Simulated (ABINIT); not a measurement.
## Hubbard response calculation, with input and output: Co (part 1 of 3)

The run: hubbard response calculation of Co (P-1, 2 atoms in the cell). Method and program: Kohn-Sham DFT of a periodic cell, LDA-PZ, DFT+U, JTH PAW LDA v2.0, spin-polarised (ABINIT 10.8.3).

The structure derives from an entry of the Crystallography Open Database. Some settings of this run were made unusual or wrong on purpose.

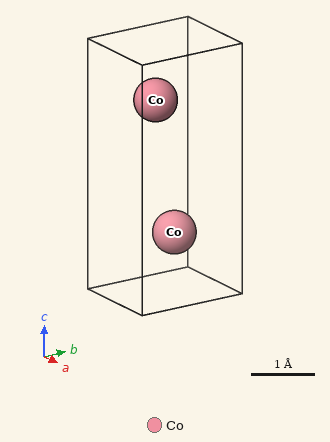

Fig. 1: The input geometry (ball-and-stick view of the cell of the calculation, seen slightly off an axis). An atom can appear more than once, as a periodic image. Near neighbours in the periodic cell (some may lie outside the picture): Co has 3 Co at 2.19 to 2.25 Å.

What the run reported

- outcome: converged
- space group (tolerance 0.01 Å): P-1 (2)
- electrons treated: 34
- free energy: −7973.7003 eV
- gap on the k-point mesh: none (metallic)
- net moment of the cell: 0.00 μB
- pressure: −17.61 GPa
- largest force (length of the vector): 2.688 eV/Å
- hardware: 1 thread of Intel Xeon @ 2.50GHz (Skylake/Cascade Lake), 32 GiB of memory available, shared host
- wall time: 11 min
- peak memory: 0.13 GiB

What went wrong

Some settings of this run were drawn to be unusual or wrong (tolvrs set to 0.001 (from 1e-09)). It converged; results that depend on the unusual settings are not reference values. Points of doubt noted for this run: cell small for linear response; moments collapsed.

Input file
```
# Datasets
ndtset 2

# Pseudopotentials
pp_dirpath "./"
pseudos "Co.LDA_PW-JTH.xml"

# Structure
acell 3*1.0 Angstrom
rprim
     2.5190008700     0.0000000000     0.0000000000
    -1.2595004300     2.1815187500     0.0000000000
     0.0000000000     0.0000000000     4.0910000000
ntypat 1
znucl 27
natom 2
typat 1 1
chkprim 0
chksymtnons 0
tolsym 1.0e-6
xred
   0.3460330400   0.6770390100   0.2041827900
   0.6539669600   0.3229609900   0.7958172100

# Plane-wave basis
ecut 22.0
pawecutdg 44.0

# k points
kptopt 2
ngkpt 6 6 4
nshiftk 1
shiftk 0.0 0.0 0.0

# Exchange and correlation
ixc -1009

# Bands and occupations
nband 22
occopt 6
tsmear 0.1 eV

# Spin
nsppol 2
spinat
     0.0000000000     0.0000000000     2.0000000000
     0.0000000000     0.0000000000     2.0000000000
nsym 1

# DFT+U
usepawu 1
lpawu 2
upawu 0.0 eV
jpawu 0.0 eV
dmatpuopt 3

# SCF cycle
nstep 60
tolvrs 0.001

# Output
prteig 0
prtebands 0
prtden 0
prtwf 0

# Linear response
irdwfk 1
macro_uj 4
pawujat 1
pawujv1 -0.1 eV
pawujv2 0.1 eV
```

File gs.abi
```
# Pseudopotentials
pp_dirpath "./"
pseudos "Co.LDA_PW-JTH.xml"

# Structure
acell 3*1.0 Angstrom
rprim
     2.5190008700     0.0000000000     0.0000000000
    -1.2595004300     2.1815187500     0.0000000000
     0.0000000000     0.0000000000     4.0910000000
ntypat 1
znucl 27
natom 2
typat 1 1
chkprim 0
chksymtnons 0
tolsym 1.0e-6
xred
   0.3460330400   0.6770390100   0.2041827900
   0.6539669600   0.3229609900   0.7958172100

# Plane-wave basis
ecut 22.0
pawecutdg 44.0

# k points
kptopt 2
ngkpt 6 6 4
nshiftk 1
shiftk 0.0 0.0 0.0

# Exchange and correlation
ixc -1009

# Bands and occupations
nband 22
occopt 6
tsmear 0.1 eV

# Spin
nsppol 2
spinat
     0.0000000000     0.0000000000     2.0000000000
     0.0000000000     0.0000000000     2.0000000000
nsym 1

# DFT+U
usepawu 1
lpawu 2
upawu 0.0 eV
jpawu 0.0 eV
dmatpuopt 3

# SCF cycle
nstep 120
tolvrs 1.0e-9

# Output
prteig 0
prtebands 0
prtden 0
```

Launch command:
```bash
abinit gs.abi > log 2>&1
ln -s gso_WFK runi_DS1_WFK
ln -s gso_WFK runi_DS2_WFK
abinit run.abi > log 2>&1
lruj runo_DS1_LRUJ.nc runo_DS2_LRUJ.nc > lruj.log 2>&1
```

Output
```
.Version 10.8.3 of ABINIT
 DATASET    1 : space group P1 (#  1); Bravais aP (primitive triclinic)
================================================================================
 Values of the parameters that define the memory need for DATASET  1.
     intxc =       0    ionmov =       0      iscf =      17    lmnmax =      18
     lnmax =       6     mgfft =      36  mpssoang =       3    mqgrid =    3001
     natom =       2  nloc_mem =       2    nspden =       2   nspinor =       1
    nsppol =       2      nsym =       1    n1xccc =       1    ntypat =       1
    occopt =       6   xclevel =       1
       mpw =         768          nfft =       20736          nkpt =          76
 PAW method is used; the additional fine FFT grid is defined by:
   mgfftf=        48    nfftf =     43200
================================================================================
================================================================================

 DATASET    2 : space group P1 (#  1); Bravais aP (primitive triclinic)
================================================================================
 Values of the parameters that define the memory need for DATASET  2.
     intxc =       0    ionmov =       0      iscf =      17    lmnmax =      18
     lnmax =       6     mgfft =      36  mpssoang =       3    mqgrid =    3001
     natom =       2  nloc_mem =       2    nspden =       2   nspinor =       1
    nsppol =       2      nsym =       1    n1xccc =       1    ntypat =       1
    occopt =       6   xclevel =       1
       mpw =         768          nfft =       20736          nkpt =          76
 PAW method is used; the additional fine FFT grid is defined by:
   mgfftf=        48    nfftf =     43200
================================================================================
================================================================================

--------------------------------------------------------------------------------
------------- Echo of variables that govern the present computation ------------
--------------------------------------------------------------------------------
 -outvars: echo values of preprocessed input variables --------
            acell      1.8897261259E+00  1.8897261259E+00  1.8897261259E+00 Bohr
              amu      5.89332000E+01
         atvshift1      -0.00367   -0.00367   -0.00367   -0.00367   -0.00367
                         0.00367    0.00367    0.00367    0.00367    0.00367
                         0.00000    0.00000    0.00000    0.00000    0.00000
                         0.00000    0.00000    0.00000    0.00000    0.00000
         atvshift2       0.00367    0.00367    0.00367    0.00367    0.00367
                        -0.00367   -0.00367   -0.00367   -0.00367   -0.00367
                         0.00000    0.00000    0.00000    0.00000    0.00000
                         0.00000    0.00000    0.00000    0.00000    0.00000
          chkprim           0
      chksymtnons           0
           diemix      4.50000000E-01
        dmatpuopt           3
             ecut      2.20000000E+01 Hartree
           irdwfk           1
                       outvar_i_n : Printing only first  50 k-points.
              ixc       -1009
           jdtset        1    2
                       outvar_i_n : Printing only first  50 k-points.
           kptopt           2
         kptrlatt        6    0    0      0    6    0      0    0    4
          kptrlen      2.85613305E+01
            lpawu           2
         macro_uj        4
            natom           2
            nband          22
        natvshift        5
           ndtset           2
            ngfft          24      24      36
          ngfftdg          30      30      48
             nkpt          76
           nspden           2
           nsppol           2
            nstep          60
             nsym           1
           ntypat           1
                       prtocc : prtvol=0, do not print more k-points.
                       1.000000  1.000000  1.000000  1.000000  1.000000  1.000000
                       1.000000  1.000000  1.000000  1.000000  1.000000  1.000000
                       1.000000  1.000000  1.000000  1.000000  1.000000  0.000000
                       0.000000  0.000000  0.000000  0.000000
                       1.000000  1.000000  1.000000  1.000000  1.000000  1.000000
                       1.000000  1.000000  1.000000  1.000000  1.000000  1.000000
                       1.000000  1.000000  1.000000  1.000000  1.000000  0.000000
                       0.000000  0.000000  0.000000  0.000000
                       1.000000  1.000000  1.000000  1.000000  1.000000  1.000000
                       1.000000  1.000000  1.000000  1.000000  1.000000  1.000000
                       1.000000  1.000000  1.000000  1.000000  1.000000  0.000000
                       0.000000  0.000000  0.000000  0.000000
                       1.000000  1.000000  1.000000  1.000000  1.000000  1.000000
                       1.000000  1.000000  1.000000  1.000000  1.000000  1.000000
                       1.000000  1.000000  1.000000  1.000000  1.000000  0.000000
                       0.000000  0.000000  0.000000  0.000000
                       1.000000  1.000000  1.000000  1.000000  1.000000  1.000000
                       1.000000  1.000000  1.000000  1.000000  1.000000  1.000000
                       1.000000  1.000000  1.000000  1.000000  1.000000  0.000000
                       0.000000  0.000000  0.000000  0.000000
                       1.000000  1.000000  1.000000  1.000000  1.000000  1.000000
                       1.000000  1.000000  1.000000  1.000000  1.000000  1.000000
                       1.000000  1.000000  1.000000  1.000000  1.000000  0.000000
                       0.000000  0.000000  0.000000  0.000000
                       1.000000  1.000000  1.000000  1.000000  1.000000  1.000000
                       1.000000  1.000000  1.000000  1.000000  1.000000  1.000000
                       1.000000  1.000000  1.000000  1.000000  1.000000  0.000000
                       0.000000  0.000000  0.000000  0.000000
                       1.000000  1.000000  1.000000  1.000000  1.000000  1.000000
                       1.000000  1.000000  1.000000  1.000000  1.000000  1.000000
                       1.000000  1.000000  1.000000  1.000000  1.000000  0.000000
                       0.000000  0.000000  0.000000  0.000000
                       1.000000  1.000000  1.000000  1.000000  1.000000  1.000000
                       1.000000  1.000000  1.000000  1.000000  1.000000  1.000000
                       1.000000  1.000000  1.000000  1.000000  1.000000  0.000000
                       0.000000  0.000000  0.000000  0.000000
                       1.000000  1.000000  1.000000  1.000000  1.000000  1.000000
                       1.000000  1.000000  1.000000  1.000000  1.000000  1.000000
                       1.000000  1.000000  1.000000  1.000000  1.000000  0.000000
                       0.000000  0.000000  0.000000  0.000000
                       1.000000  1.000000  1.000000  1.000000  1.000000  1.000000
                       1.000000  1.000000  1.000000  1.000000  1.000000  1.000000
                       1.000000  1.000000  1.000000  1.000000  1.000000  0.000000
                       0.000000  0.000000  0.000000  0.000000
                       1.000000  1.000000  1.000000  1.000000  1.000000  1.000000
                       1.000000  1.000000  1.000000  1.000000  1.000000  1.000000
                       1.000000  1.000000  1.000000  1.000000  1.000000  0.000000
                       0.000000  0.000000  0.000000  0.000000
                       1.000000  1.000000  1.000000  1.000000  1.000000  1.000000
                       1.000000  1.000000  1.000000  1.000000  1.000000  1.000000
                       1.000000  1.000000  1.000000  1.000000  1.000000  0.000000
                       0.000000  0.000000  0.000000  0.000000
                       1.000000  1.000000  1.000000  1.000000  1.000000  1.000000
                       1.000000  1.000000  1.000000  1.000000  1.000000  1.000000
                       1.000000  1.000000  1.000000  1.000000  1.000000  0.000000
                       0.000000  0.000000  0.000000  0.000000
                       1.000000  1.000000  1.000000  1.000000  1.000000  1.000000
                       1.000000  1.000000  1.000000  1.000000  1.000000  1.000000
                       1.000000  1.000000  1.000000  1.000000  1.000000  0.000000
                       0.000000  0.000000  0.000000  0.000000
                       1.000000  1.000000  1.000000  1.000000  1.000000  1.000000
                       1.000000  1.000000  1.000000  1.000000  1.000000  1.000000
                       1.000000  1.000000  1.000000  1.000000  1.000000  0.000000
                       0.000000  0.000000  0.000000  0.000000
                       1.000000  1.000000  1.000000  1.000000  1.000000  1.000000
                       1.000000  1.000000  1.000000  1.000000  1.000000  1.000000
                       1.000000  1.000000  1.000000  1.000000  1.000000  0.000000
                       0.000000  0.000000  0.000000  0.000000
                       1.000000  1.000000  1.000000  1.000000  1.000000  1.000000
                       1.000000  1.000000  1.000000  1.000000  1.000000  1.000000
                       1.000000  1.000000  1.000000  1.000000  1.000000  0.000000
                       0.000000  0.000000  0.000000  0.000000
                       1.000000  1.000000  1.000000  1.000000  1.000000  1.000000
                       1.000000  1.000000  1.000000  1.000000  1.000000  1.000000
                       1.000000  1.000000  1.000000  1.000000  1.000000  0.000000
                       0.000000  0.000000  0.000000  0.000000
                       1.000000  1.000000  1.000000  1.000000  1.000000  1.000000
                       1.000000  1.000000  1.000000  1.000000  1.000000  1.000000
                       1.000000  1.000000  1.000000  1.000000  1.000000  0.000000
                       0.000000  0.000000  0.000000  0.000000
                       1.000000  1.000000  1.000000  1.000000  1.000000  1.000000
                       1.000000  1.000000  1.000000  1.000000  1.000000  1.000000
                       1.000000  1.000000  1.000000  1.000000  1.000000  0.000000
                       0.000000  0.000000  0.000000  0.000000
                       1.000000  1.000000  1.000000  1.000000  1.000000  1.000000
                       1.000000  1.000000  1.000000  1.000000  1.000000  1.000000
                       1.000000  1.000000  1.000000  1.000000  1.000000  0.000000
                       0.000000  0.000000  0.000000  0.000000
                       1.000000  1.000000  1.000000  1.000000  1.000000  1.000000
                       1.000000  1.000000  1.000000  1.000000  1.000000  1.000000
                       1.000000  1.000000  1.000000  1.000000  1.000000  0.000000
                       0.000000  0.000000  0.000000  0.000000
                       1.000000  1.000000  1.000000  1.000000  1.000000  1.000000
                       1.000000  1.000000  1.000000  1.000000  1.000000  1.000000
                       1.000000  1.000000  1.000000  1.000000  1.000000  0.000000
                       0.000000  0.000000  0.000000  0.000000
                       1.000000  1.000000  1.000000  1.000000  1.000000  1.000000
                       1.000000  1.000000  1.000000  1.000000  1.000000  1.000000
                       1.000000  1.000000  1.000000  1.000000  1.000000  0.000000
                       0.000000  0.000000  0.000000  0.000000
                       1.000000  1.000000  1.000000  1.000000  1.000000  1.000000
                       1.000000  1.000000  1.000000  1.000000  1.000000  1.000000
                       1.000000  1.000000  1.000000  1.000000  1.000000  0.000000
                       0.000000  0.000000  0.000000  0.000000
                       1.000000  1.000000  1.000000  1.000000  1.000000  1.000000
                       1.000000  1.000000  1.000000  1.000000  1.000000  1.000000
                       1.000000  1.000000  1.000000  1.000000  1.000000  0.000000
                       0.000000  0.000000  0.000000  0.000000
                       1.000000  1.000000  1.000000  1.000000  1.000000  1.000000
                       1.000000  1.000000  1.000000  1.000000  1.000000  1.000000
                       1.000000  1.000000  1.000000  1.000000  1.000000  0.000000
                       0.000000  0.000000  0.000000  0.000000
                       1.000000  1.000000  1.000000  1.000000  1.000000  1.000000
                       1.000000  1.000000  1.000000  1.000000  1.000000  1.000000
                       1.000000  1.000000  1.000000  1.000000  1.000000  0.000000
                       0.000000  0.000000  0.000000  0.000000
                       1.000000  1.000000  1.000000  1.000000  1.000000  1.000000
                       1.000000  1.000000  1.000000  1.000000  1.000000  1.000000
                       1.000000  1.000000  1.000000  1.000000  1.000000  0.000000
                       0.000000  0.000000  0.000000  0.000000
                       1.000000  1.000000  1.000000  1.000000  1.000000  1.000000
                       1.000000  1.000000  1.000000  1.000000  1.000000  1.000000
                       1.000000  1.000000  1.000000  1.000000  1.000000  0.000000
                       0.000000  0.000000  0.000000  0.000000
                       1.000000  1.000000  1.000000  1.000000  1.000000  1.000000
                       1.000000  1.000000  1.000000  1.000000  1.000000  1.000000
                       1.000000  1.000000  1.000000  1.000000  1.000000  0.000000
                       0.000000  0.000000  0.000000  0.000000
                       1.000000  1.000000  1.000000  1.000000  1.000000  1.000000
                       1.000000  1.000000  1.000000  1.000000  1.000000  1.000000
                       1.000000  1.000000  1.000000  1.000000  1.000000  0.000000
                       0.000000  0.000000  0.000000  0.000000
                       1.000000  1.000000  1.000000  1.000000  1.000000  1.000000
                       1.000000  1.000000  1.000000  1.000000  1.000000  1.000000
                       1.000000  1.000000  1.000000  1.000000  1.000000  0.000000
                       0.000000  0.000000  0.000000  0.000000
                       1.000000  1.000000  1.000000  1.000000  1.000000  1.000000
                       1.000000  1.000000  1.000000  1.000000  1.000000  1.000000
                       1.000000  1.000000  1.000000  1.000000  1.000000  0.000000
                       0.000000  0.000000  0.000000  0.000000
                       1.000000  1.000000  1.000000  1.000000  1.000000  1.000000
                       1.000000  1.000000  1.000000  1.000000  1.000000  1.000000
                       1.000000  1.000000  1.000000  1.000000  1.000000  0.000000
                       0.000000  0.000000  0.000000  0.000000
                       1.000000  1.000000  1.000000  1.000000  1.000000  1.000000
                       1.000000  1.000000  1.000000  1.000000  1.000000  1.000000
                       1.000000  1.000000  1.000000  1.000000  1.000000  0.000000
                       0.000000  0.000000  0.000000  0.000000
                       1.000000  1.000000  1.000000  1.000000  1.000000  1.000000
```
